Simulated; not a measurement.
```xyz
33
Lattice="5.7611 -5.7611 -5.7611 -5.7611 5.7611 -5.7611 5.7611 5.7611 5.7611" Properties=species:S:1:pos:R:3 pbc="T T T"
Ge    8.5804    0.1854   -2.9407
Ge   11.4583   -0.0593   -0.0624
Ge    5.7602    2.9043   -2.8603
Ge    2.8417   -0.0151   -8.6793
Ge    2.8999   -2.8569   -5.7607
Ge    5.6832    0.0640   -5.8378
Ge    5.7415   -2.9147   -2.9182
Ge    2.8998    5.7648   -2.8604
Ge    5.6834    5.6880    0.0605
Ge    2.8191    2.8236   -5.5794
Ge    5.9420    2.8239    2.8204
Ge    2.8995    0.0037   -2.8601
Ge    5.8204   -0.0734   -0.0769
Ge   -2.8614    2.9043   -5.7607
Ge   -0.0009    2.9042   -2.8601
Ge    2.8416    2.8462   -0.0188
Ge    4.3281   -1.4081   -4.3301
Ge    7.4352   -1.6233   -1.6266
Ge    1.3624    1.3670   -4.2485
Ge    4.3083    4.3128   -4.2800
Ge    4.3483    1.4342   -1.4320
Ge    1.4296   -1.4285   -7.1726
Ge    7.2724    1.3670    1.3636
Ge   -1.4127    4.3327   -4.3301
Ge    1.4296    4.3530   -1.4320
Ge   -1.4331    1.4342   -7.1727
Ge    7.1319   -4.3857   -4.3892
Ge    4.1329    4.1374    1.6753
Ge    1.4801   -1.4480   -1.4513
Ge    4.1331    1.6787   -7.3879
Ge    7.1236    1.5159   -4.3974
Ge    4.3085   -4.2764   -7.2123
O     8.9414   -2.5762   -2.5796
```

All numbers below come from DFT PBE, scalar-relativistic, plane waves, PAW.

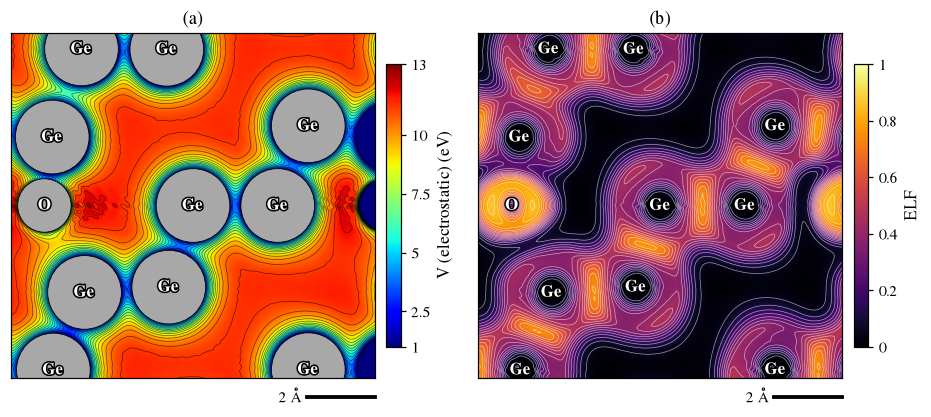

Ge$_{32}$O (cell with a defect). (a) electrostatic potential (local pseudopotential plus Hartree) felt by an electron; (b) ELF on the (11̄0) plane of the calculation cell. Grey discs cover the atomic cores in the potential map.

Question: Describe what can be read from this map.

Answer: Atoms in the plane: Ge and O. Ge–O (2.02 Å): the ELF peaks at about 0.80 in the valence shell of O, 0.6 Å from its nucleus, and is about 0.35 at the midpoint. Ge–Ge (2.45 Å): the ELF peaks at about 0.75 between the atoms. Ge–Ge (2.50 Å): the ELF peaks at about 0.75 between the atoms. The ELF also peaks beside O, away from the bonds: lone-pair regions. Outside the cores the potential energy rises away from the atoms and is highest about 1.3 Å from the nearest atoms; its zero is arbitrary.

Question: Does the calculation make it a metal, or give it a gap?

Answer: It has no gap at the Fermi level in this calculation.

Time and hardware: the PBE relaxation behind this (33 atoms in its input) took 12 min (wall time) on 8 threads of Arm Neoverse V1, with a peak memory of 7.8 GiB. Launch command: `dft run input.yaml --threads 8 --pin off --max-ram 22528MiB --backend cpu --events-out ev --progress --plain --runs-dir out`. The host was shared, so the time is rough. The program was a development build.
